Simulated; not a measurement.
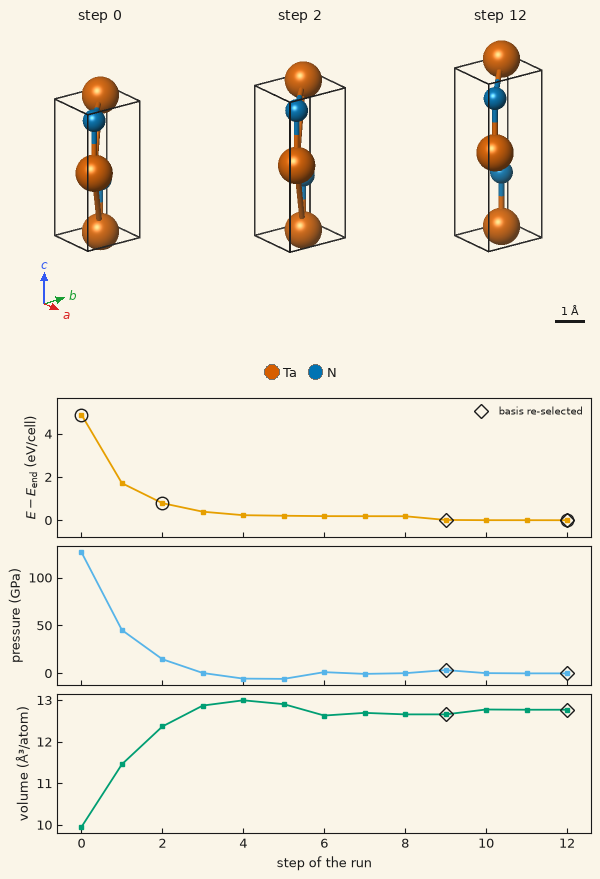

Frames of a relaxation of a crystal of TaN (set up in P6_3mc) (coarse preliminary run), marked on the history of the run. The picture is a ball-and-stick view of the cell of the calculation, seen slightly off an axis.

Theory: DFT PBEsol, scalar-relativistic, plane waves, PAW. Set-up: plane-wave cutoff 420 eV; k-point mesh 6 × 6 × 4; occupations gaussian; smearing width 0.1 eV; no spin polarisation; cell and atoms relaxed; force threshold 0.05 eV/Å; at most 80 steps.

Question: What happens along the run?

Answer: After 10 accepted moves (12 points after the start) the energy has fallen by 4.890 eV per cell of the calculation. The largest force component goes from 2.2 to 0.045 eV/Å. Pressure: 126.64 GPa at the start and −0.12 GPa at the end. At 2 points the geometry stayed and the basis and grid were re-selected for the new cell (energy shift of 0.173 eV per cell of the calculation at most each time). The largest moves relative to the cell, 0.19 Å, are those of Ta and N atoms. By element the largest moves are Ta 0.19 Å, N 0.19 Å. The volume changes by +28.4 %, with a = b 3.050 → 3.120 Å (+2.3 %), c 4.940 → 6.060 Å (+22.7 %). Some distances before and after: Ta–Ta 3.033 → 3.525 Å, N–Ta 1.850 → 2.094 Å, Ta–Ta 3.050 → 3.120 Å, N–Ta 1.902 → 1.963 Å. Bond angles that change, for instance: Ta–N–Ta 111.0° → 96.3°, Ta–N–Ta 107.9° → 120.7°. The space group stays P6_3mc (No. 186). Energy changes below include the shifts from bases selected anew. From step 0 to 2: Ta and N atoms move most (0.05 Å), volume +24.3 %, energy −4.100 eV per cell of the calculation. From step 2 to 12: Ta and N atoms move most (0.13 Å), volume +3.3 %, energy −0.790 eV per cell of the calculation.

```json
{"step": "0", "E − E(0), meV/atom": "0.00", "largest force component, eV/Å": "2.2287", "pressure, GPa": "126.64", "volume, Å³/atom": "9.949", "note": ""}
{"step": "1", "E − E(0), meV/atom": "-793.58", "largest force component, eV/Å": "1.3604", "pressure, GPa": "45.19", "volume, Å³/atom": "11.458", "note": ""}
{"step": "2", "E − E(0), meV/atom": "-1025.02", "largest force component, eV/Å": "1.6248", "pressure, GPa": "14.68", "volume, Å³/atom": "12.367", "note": ""}
{"step": "3", "E − E(0), meV/atom": "-1123.91", "largest force component, eV/Å": "0.5013", "pressure, GPa": "0.27", "volume, Å³/atom": "12.871", "note": ""}
{"step": "4", "E − E(0), meV/atom": "-1164.29", "largest force component, eV/Å": "0.3306", "pressure, GPa": "-5.62", "volume, Å³/atom": "12.997", "note": ""}
{"step": "5", "E − E(0), meV/atom": "-1170.62", "largest force component, eV/Å": "0.0341", "pressure, GPa": "-5.89", "volume, Å³/atom": "12.905", "note": ""}
{"step": "6", "E − E(0), meV/atom": "-1175.18", "largest force component, eV/Å": "0.2718", "pressure, GPa": "1.15", "volume, Å³/atom": "12.631", "note": ""}
{"step": "7", "E − E(0), meV/atom": "-1175.82", "largest force component, eV/Å": "0.1285", "pressure, GPa": "-0.66", "volume, Å³/atom": "12.695", "note": ""}
{"step": "8", "E − E(0), meV/atom": "-1176.20", "largest force component, eV/Å": "0.0114", "pressure, GPa": "0.06", "volume, Å³/atom": "12.659", "note": ""}
{"step": "9", "E − E(0), meV/atom": "-1219.35", "largest force component, eV/Å": "0.0245", "pressure, GPa": "3.32", "volume, Å³/atom": "12.659", "note": "same geometry, new basis"}
{"step": "10", "E − E(0), meV/atom": "-1221.89", "largest force component, eV/Å": "0.0221", "pressure, GPa": "0.13", "volume, Å³/atom": "12.776", "note": ""}
{"step": "11", "E − E(0), meV/atom": "-1222.10", "largest force component, eV/Å": "0.0444", "pressure, GPa": "-0.13", "volume, Å³/atom": "12.771", "note": ""}
{"step": "12", "E − E(0), meV/atom": "-1222.46", "largest force component, eV/Å": "0.0447", "pressure, GPa": "-0.12", "volume, Å³/atom": "12.771", "note": "same geometry, new basis"}
```

A run of the PBEsol cell relaxation behind this (4 atoms in its input) needed 16 s on one thread of Intel Xeon 6975P-C (Granite Rapids), with a peak memory of 0.4 GiB. Command: `dft run input.yaml --threads 1 --pin off --max-ram 2560MiB --backend cpu --events-out ev --progress --plain --runs-dir out`. The host was shared with other jobs. The program was a development build.
